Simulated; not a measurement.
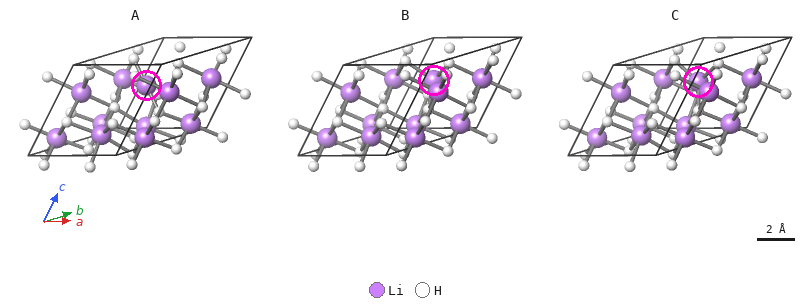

3 geometries from a converged minimum-energy path of a defect cell of composition Li7H8 (cell charge −1) with a Li vacancy (15 atoms in the cell), shuffled. The picture is a ball-and-stick view of the reduced simulation cell (origin moved), seen from a free direction. The moving atom is ringed, with any periodic copies. Lengths and directions refer to the drawn axes. Bonds to atoms that aren't drawn are left out.

Computed with an electronic-structure code, DFT PBE, scalar-relativistic, plane waves, PAW. Set-up: plane-wave cutoff 420 eV; k-point mesh 4 × 4 × 4; Gaussian smearing 0.05 eV; 7 movable images; climbing image; force threshold 0.05 eV/Å; iteration limit 60.

### One of them is the converged climbing image. Which?

A. In order along the path, whose images run from 0 to 8: B (image 1, +0.07 eV), C (image 2, +0.24 eV), A (image 4, +0.52 eV). It is a vacancy jump: a nearby atom moves into the empty site and leaves its own site empty. A Li atom travels furthest, 2.83 Å from end to end, along −b, on a straight line. At the highest image its nearest neighbour (H) is 1.67 Å away, against 2.00 Å at the start, and the surrounding atoms stand up to 0.20 Å off the mean of their end positions.

Limits of the set-up: the periodic images lie only 5.7 Å apart, so the values are limited by the cell's size; the cell is charged, on a uniform background, and energies carry no finite-size correction.

The run took 93 s on 4 threads of Arm Neoverse V1, with other jobs on the host, peak memory 1 GiB.
